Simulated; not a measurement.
**Run report: Ni3Ge, geometry relaxation (part 3 of 3)**

Continued. System: Ni3Ge (interface cell, 32 atoms in the cell). Method: DFT PBE, scalar-relativistic, plane waves, PAW; cutoff 420 eV, 10×8×2 k-mesh, Gaussian smearing of 0.1 eV. The structure derives from a Materials Project entry. The run did not end well. It belongs to a series of runs on one base structure; here: antiphase boundary on (1 1 0), shift by [0.5, 0, 0.5] of the cube.

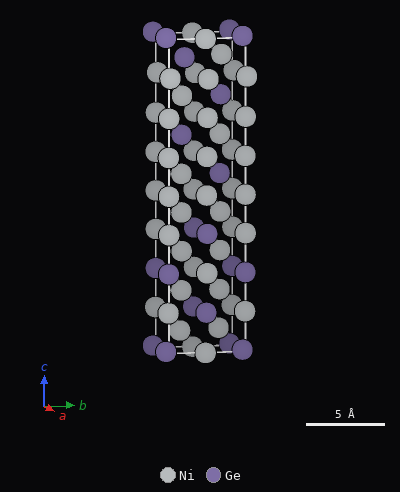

*The geometry at step 3 of the log (spheres-only view of the cell of the calculation, seen slightly off an axis).*

## Output, continued
```
  k-point 2: bands = ["-85.6777", "-85.6776", "-85.6636", "-85.6636", "-85.6550", "-85.6500", "-85.6315", "-85.6304", "-85.6210", "-85.6209", ... 117 levels left out ..., "-7.2612", "-7.2553", "-7.2539", "-7.2537", "-7.2505", "-7.2363", "-7.2315", "-7.2266", "-7.2166", "5.2562", "5.6059", "5.6936", "6.4626", "6.6059", "7.5048", "7.6555", "8.4195", "10.7464", "11.0824", "11.3608", "11.4574", "11.6242", "11.6774", "12.2032", "12.3625", "12.5096", "12.5799", "12.8940", "13.0130",
      "13.1236", "13.1852", "13.4251", "13.5756", "13.6145", "13.6867", "13.7061", "13.7398", "13.8114", "13.8130", "13.8767", "13.9325", "13.9909", "14.0004", "14.0440", "14.0617", "14.1019", "14.1389", "14.1528", "14.1725", "14.1887", "14.2606", "14.2773", "14.3468", "14.3836", "14.4452", "14.4864", "14.5825", "14.6018", "14.6262", "14.7182", "14.7290", "14.7666", "14.7811", "14.8852", "14.9193", "14.9303", "14.9413", "15.0558", "15.0570",
      "15.0886", "15.1356", "15.2190", "15.2520", "15.3105", "15.3240", "15.3306", "15.3530", "15.4553", "15.4894", "15.5008", "15.5710", "15.6395", "15.6621", "15.6654", "15.7094", "15.8208", "15.8275", "15.8457", "15.8548", "15.8780", "15.8835", "15.9602", "15.9618", "15.9958", "16.0052", "16.0385", "16.0409", "16.0628", "16.0733", "16.1034", "16.1321", "16.1716", "16.1979", "16.2050", "16.2318", "16.2462", "16.2656", "16.2799", "16.3353",
      "16.3406", "16.3846", "16.3995", "16.4088", "16.4345", "16.4896", "16.5231", "16.5415", "16.5447", "16.5592", "16.6039", "16.6310", "16.6446", "16.6570", "16.6766", "16.7062", "16.7275", "16.7687", "16.7752", "16.7834", "16.8158", "16.8251", "16.8460", "16.8519", "16.8873", "16.9048", "16.9131", "17.0119", "17.0485", "17.0682", "17.1139", "17.1472", "17.2074", "17.2484", "17.3232", "17.3746", "17.4836", "17.5805", "17.6174", "17.7585",
      "18.0421", "18.1654", "18.1914", "18.2241", "18.2733", "18.2850", "18.4952", "18.6516", "18.6994", "19.0345", "19.8416", "20.0761", "20.1157", "21.2352", "21.5224", "21.5523", "21.5547", "21.7989", "21.9356", "22.4485", "22.5954", "22.7603", "22.8898", "23.1390", "23.2346", "23.5614", "24.0784", "24.2195", "24.4206", "24.4860", "24.6798", "24.7790", "24.9268", "25.0431", "25.3047", "25.3705", "25.3712", "25.7498", "25.7809", "25.8568",
      "26.0862", "26.3524", "26.4651", "26.5495", "26.6179", "26.7878", "26.8522", "27.0786", "27.1548", "27.2648", "27.3379"]
  k-point 59: bands = ["-85.6762", "-85.6762", "-85.6637", "-85.6637", "-85.6523", "-85.6523", "-85.6266", "-85.6266", "-85.6172", "-85.6172", ... 117 levels left out ..., "-7.2535", "-7.2484", "-7.2484", "-7.2452", "-7.2452", "-7.2381", "-7.2381", "-7.2080", "-7.2080", "7.9659", "7.9659", "8.0128", "8.0128", "8.1375", "8.1375", "8.2950", "8.2950", "11.1161", "11.1161", "11.1646", "11.1646", "11.2262", "11.2262", "11.4065", "11.4065", "11.7635", "11.7635", "11.9426", "11.9426",
      "12.3246", "12.3246", "13.0445", "13.0445", "13.2009", "13.2009", "13.6283", "13.6283", "13.6932", "13.6932", "13.7925", "13.7925", "13.9865", "13.9865", "14.0923", "14.0923", "14.2303", "14.2303", "14.3898", "14.3898", "14.4460", "14.4460", "14.5214", "14.5214", "14.6706", "14.6706", "14.7443", "14.7443", "14.8012", "14.8012", "14.8389", "14.8389", "14.8550", "14.8550", "14.8837", "14.8837", "14.9290", "14.9290", "14.9999", "14.9999",
      "15.0495", "15.0495", "15.0924", "15.0924", "15.1519", "15.1519", "15.2015", "15.2015", "15.2751", "15.2751", "15.3560", "15.3560", "15.3804", "15.3804", "15.3952", "15.3952", "15.4594", "15.4594", "15.5102", "15.5102", "15.7984", "15.7984", "15.8679", "15.8679", "15.9177", "15.9177", "15.9461", "15.9461", "15.9573", "15.9573", "16.0020", "16.0020", "16.0102", "16.0102", "16.0437", "16.0437", "16.0631", "16.0631", "16.0893", "16.0893",
      "16.1228", "16.1228", "16.2161", "16.2161", "16.2636", "16.2636", "16.3021", "16.3021", "16.3482", "16.3482", "16.3667", "16.3667", "16.3964", "16.3964", "16.4018", "16.4018", "16.4469", "16.4469", "16.4683", "16.4683", "16.5110", "16.5110", "16.5551", "16.5551", "16.5949", "16.5949", "16.6777", "16.6777", "16.9058", "16.9058", "16.9525", "16.9525", "17.0316", "17.0316", "17.0820", "17.0820", "17.6410", "17.6410", "17.8218", "17.8218",
      "17.8977", "17.8977", "17.9542", "17.9542", "18.1627", "18.1627", "18.2958", "18.2958", "18.4061", "18.4061", "18.5631", "18.5631", "19.6980", "19.6980", "20.0993", "20.0993", "20.8964", "20.8964", "21.0548", "21.0548", "22.8017", "22.8017", "22.9366", "22.9366", "23.2833", "23.2833", "23.5560", "23.5560", "24.5306", "24.5306", "24.6488", "24.6488", "24.9865", "24.9865", "25.2161", "25.2161", "25.4265", "25.4265", "25.8598", "25.8598",
      "25.9173", "25.9173", "26.0364", "26.0364", "26.5922", "26.5922", "26.9076", "26.9076", "26.9400", "26.9400", "27.3426"]
End of that report.
Error: SIGTERM received: cancelled by the caller after 11 completed SCF iterations
```

## Trajectory as extended XYZ (Å, eV, eV/Å), 3 of the 4 frames kept, from step=1 to step=4
```
32
Lattice="3.5779 0.0000 0.0000 0.0000 5.0599 0.0000 0.0000 0.0000 20.2398" Properties=species:S:1:pos:R:3:forces:R:3 step=1 energy=-174520.46283 pressure_GPa=0.88
Ni    1.7890    3.7950    1.2650    0.0000   0.1611   0.3773
Ni    1.7890    1.2650    3.7950    0.0000   0.0529   0.0775
Ni    1.7890    1.2650    1.2650    0.0000  -0.1590  -0.0723
Ni    1.7890    3.7950    3.7950    0.0000   0.0161  -0.0394
Ni    0.0000    2.5300    5.0599    0.0000   0.0203  -0.0039
Ni    0.0000    0.0000    2.5300    0.0000   0.0587   0.0268
Ge    0.0000    0.0000    0.0000    0.0000  -1.7378   1.2936
Ge    0.0000    2.5300    2.5300    0.0000   0.0274   0.0693
Ni    1.7890    3.7950    6.3249    0.0000   0.0582   0.0685
Ni    1.7890    1.2650    8.8549    0.0000  -0.0924  -0.0250
Ni    1.7890    1.2650    6.3249    0.0000   0.0268   0.0553
Ni    1.7890    3.7950    8.8549    0.0000   0.2353  -0.0991
Ni    0.0000    2.5300   10.1199    0.0000  -0.2353   0.0991
Ni    0.0000    0.0000    7.5899    0.0000  -0.0018   0.1708
Ge    0.0000    0.0000    5.0599    0.0000  -0.0094  -0.0051
Ge    0.0000    2.5300    7.5899    0.0000  -0.0387   0.2729
Ge    1.7890    3.7950   11.3849    0.0000   0.0387  -0.2729
Ge    1.7890    1.2650   13.9148    0.0000   0.0094   0.0051
Ni    1.7890    1.2650   11.3849    0.0000   0.0018  -0.1708
Ni    1.7890    3.7950   13.9148    0.0000  -0.0203   0.0039
Ni    0.0000    2.5300   15.1798    0.0000  -0.0161   0.0394
Ni    0.0000    0.0000   12.6498    0.0000  -0.0268  -0.0553
Ni    0.0000    0.0000   10.1199    0.0000   0.0924   0.0250
Ni    0.0000    2.5300   12.6498    0.0000  -0.0582  -0.0685
Ge    1.7890    3.7950   16.4448    0.0000  -0.0274  -0.0693
Ge    1.7890    1.2650   18.9748    0.0000   1.7378  -1.2936
Ni    1.7890    1.2650   16.4448    0.0000  -0.0587  -0.0268
Ni    1.7890    3.7950   18.9748    0.0000   0.2178   0.0725
Ni    0.0000    2.5300    0.0000    0.0000  -0.2178  -0.0725
Ni    0.0000    0.0000   17.7098    0.0000   0.1590   0.0723
Ni    0.0000    0.0000   15.1798    0.0000  -0.0529  -0.0775
Ni    0.0000    2.5300   17.7098    0.0000  -0.1611  -0.3773
32
Lattice="3.5779 0.0000 0.0000 0.0000 5.0599 0.0000 0.0000 0.0000 20.3026" Properties=species:S:1:pos:R:3:forces:R:3 step=3 energy=-174521.07919 pressure_GPa=0.28
Ni    1.7890    3.7118    1.3645    0.0000  -0.0387   0.0906
Ni    1.7890    1.2538    3.8520    0.0000   0.0283   0.0068
Ni    1.7890    1.1689    1.2556    0.0000  -0.0405  -0.0312
Ni    1.7890    3.7753    3.8589    0.0000   0.0184   0.0287
Ni    0.0000    2.5269    5.1223    0.0000  -0.0028   0.0088
Ni    0.0000   -0.0315    2.6013    0.0000   0.0572  -0.0128
Ge    0.0000   -0.1926    0.1123    0.0000  -0.1451   0.1452
Ge    0.0000    2.4720    2.5713    0.0000  -0.0504   0.0036
Ni    1.7890    3.8050    6.3869    0.0000   0.0052  -0.0255
Ni    1.7890    1.2629    8.8896    0.0000   0.0033  -0.0047
Ni    1.7890    1.2755    6.3858    0.0000   0.0133  -0.0077
Ni    1.7890    3.8222    8.8827    0.0000   0.0164  -0.0081
Ni    0.0000    2.5028   10.1510    0.0000  -0.0164   0.0081
Ni    0.0000    0.0086    7.6500    0.0000   0.0057  -0.0181
Ge    0.0000   -0.0052    5.1207    0.0000  -0.0202  -0.0086
Ge    0.0000    2.5334    7.6707    0.0000   0.0001  -0.0001
Ge    1.7890    3.7915   11.3630    0.0000  -0.0001   0.0001
Ge    1.7890    1.2702   13.9130    0.0000   0.0202   0.0086
Ni    1.7890    1.2564   11.3837    0.0000  -0.0057   0.0181
Ni    1.7890    3.7980   13.9114    0.0000   0.0028  -0.0088
Ni    0.0000    2.5496   15.1748    0.0000  -0.0184  -0.0287
Ni    0.0000   -0.0105   12.6479    0.0000  -0.0133   0.0077
Ni    0.0000    0.0020   10.1441    0.0000  -0.0033   0.0047
Ni    0.0000    2.5200   12.6468    0.0000  -0.0052   0.0255
Ge    1.7890    3.8530   16.4624    0.0000   0.0504  -0.0036
Ge    1.7890    1.4576   18.9214    0.0000   0.1451  -0.1452
Ni    1.7890    1.2965   16.4324    0.0000  -0.0572   0.0128
Ni    1.7890    3.9032   19.0577    0.0000   0.0869   0.0889
Ni    0.0000    2.4217   -0.0240    0.0000  -0.0869  -0.0889
Ni    0.0000    0.0961   17.7781    0.0000   0.0405   0.0312
Ni    0.0000    0.0111   15.1817    0.0000  -0.0283  -0.0068
Ni    0.0000    2.6131   17.6692    0.0000   0.0387  -0.0906
32
Lattice="3.5779 0.0000 0.0000 0.0000 5.0599 0.0000 0.0000 0.0000 20.6734" Properties=species:S:1:pos:R:3:forces:R:3 step=4 energy=-174520.82001 pressure_GPa=-1.92 accepted=F
Ni    1.7890    3.6335    1.5763    0.0000   0.1403  -0.5020
Ni    1.7890    1.3420    3.9925    0.0000  -0.0503  -0.1570
Ni    1.7890    1.1179    1.2704    0.0000   0.0886  -0.0126
Ni    1.7890    3.8675    4.0395    0.0000  -0.1366  -0.2002
Ni    0.0000    2.5737    5.2821    0.0000  -0.0130  -0.0801
Ni    0.0000    0.0409    2.7171    0.0000  -0.3303   0.0211
Ge    0.0000   -0.2680    0.2545    0.0000   0.0665  -0.1094
Ge    0.0000    2.4504    2.6633    0.0000   0.0900   0.1159
Ni    1.7890    3.8608    6.5300    0.0000  -0.0173   0.1359
Ni    1.7890    1.2848    9.0605    0.0000  -0.0502   0.0392
Ni    1.7890    1.3364    6.5407    0.0000  -0.0597  -0.0130
Ni    1.7890    3.8510    9.0341    0.0000  -0.0978   0.0444
Ni    0.0000    2.4739   10.3472    0.0000   0.0978  -0.0444
Ni    0.0000    0.0525    7.7934    0.0000  -0.0286   0.0904
Ge    0.0000    0.0293    5.2508    0.0000   0.1311   0.0798
Ge    0.0000    2.5658    7.8463    0.0000   0.0486  -0.0498
Ge    1.7890    3.7591   11.5351    0.0000  -0.0486   0.0498
Ge    1.7890    1.2357   14.1305    0.0000  -0.1311  -0.0798
Ni    1.7890    1.2125   11.5879    0.0000   0.0286  -0.0904
Ni    1.7890    3.7513   14.0992    0.0000   0.0130   0.0801
Ni    0.0000    2.4574   15.3418    0.0000   0.1366   0.2002
Ni    0.0000   -0.0714   12.8407    0.0000   0.0597   0.0130
Ni    0.0000   -0.0199   10.3209    0.0000   0.0502  -0.0392
Ni    0.0000    2.4641   12.8514    0.0000   0.0173  -0.1359
Ge    1.7890    3.8745   16.7180    0.0000  -0.0900  -0.1159
Ge    1.7890    1.5330   19.1268    0.0000  -0.0665   0.1094
Ni    1.7890    1.2241   16.6643    0.0000   0.3303  -0.0211
Ni    1.7890    3.9977   19.5403    0.0000  -0.2227  -0.2454
Ni    0.0000    2.3273   -0.1589    0.0000   0.2227   0.2454
Ni    0.0000    0.1471   18.1109    0.0000  -0.0886   0.0126
Ni    0.0000   -0.0770   15.3888    0.0000   0.0503   0.1570
Ni    0.0000    2.6914   17.8050    0.0000  -0.1403   0.5020
```

## Outcome

```csv
quantity,value
outcome,stopped at the time limit
wall time,18 min (CPU time 73 min)
peak memory,6 GiB
```

## What went wrong

The run was cut off by its time limit, so the output is incomplete.

Hardware used: 4 threads of Arm Neoverse V2. The host was shared with other jobs. The program was a development build.
